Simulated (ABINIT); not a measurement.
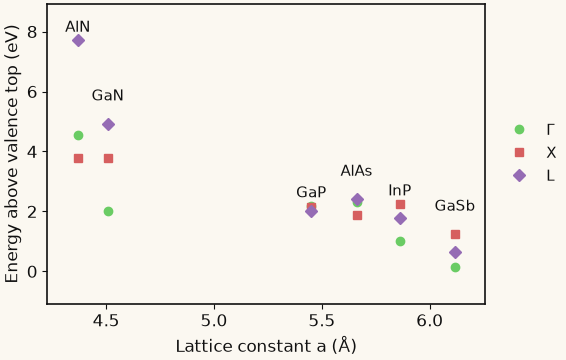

Lowest conduction level at each named k point, counted from the valence-band top at Γ, for six zincblende crystals against the lattice constant, each in its database cell. All by ABINIT with HCTH407, without spin-orbit coupling, no moments; potentials: PseudoDojo NC SR PBE v0.4.1 standard (AlN and GaP); JTH PAW PBE v2.0 (GaN, AlAs, InP and GaSb).

Does the value at Γ follow the lattice constant?

Answer. Loosely: it tends to fall by about 1.7 eV per Å (correlation −0.80). More than one element changes from compound to compound, so size isn't the only cause. The lowest value is 0.13 eV (GaSb) and the highest 4.56 eV (AlN).

With the valence top at Γ, which of these have their lowest conduction level there too?

Answer. GaN, InP and GaSb (direct among these points); AlN has it at X, GaP has it at L and AlAs has it at X.

| compound | a (Å) | k mesh | Γ (eV) | X (eV) | L (eV) |
| --- | --- | --- | --- | --- | --- |
| AlN | 4.368 | 10×10×10 | 4.56 | 3.79 | 7.72 |
| GaN | 4.507 | 10×10×10 | 2.02 | 3.77 | 4.92 |
| GaP | 5.451 | 8×8×8 | 2.19 | 2.14 | 2.02 |
| AlAs | 5.661 | 8×8×8 | 2.33 | 1.88 | 2.40 |
| InP | 5.861 | 8×8×8 | 1.02 | 2.26 | 1.79 |
| GaSb | 6.118 | 8×8×8 | 0.13 | 1.24 | 0.63 |

LDA, GGA and most meta-GGA functionals understate gaps. Spin-orbit coupling is left out, which matters for Sb, In and As. GaN, AlAs, InP and GaSb: the PAW data sets were made with another functional. AlN and GaP: the potentials were made for another functional. The usual form of AlN is wurtzite. The usual form of GaN is wurtzite. GaP: measured GaP has its conduction bottom near X; the order of its valleys hangs on the functional and the volume. The cells aren't all at rest for this functional, so they lie at different pressures.

Time and hardware: 6 timed runs behind this (HCTH407 band structure; inputs of 2 atoms) needed 45 s to 3.1 min of wall time each (median 57 s), on one thread of various AMD EPYC, Arm Neoverse and Intel Xeon processors. Launch command: `abinit run.abi > log 2>&1`. The hosts were shared, so the times are rough.
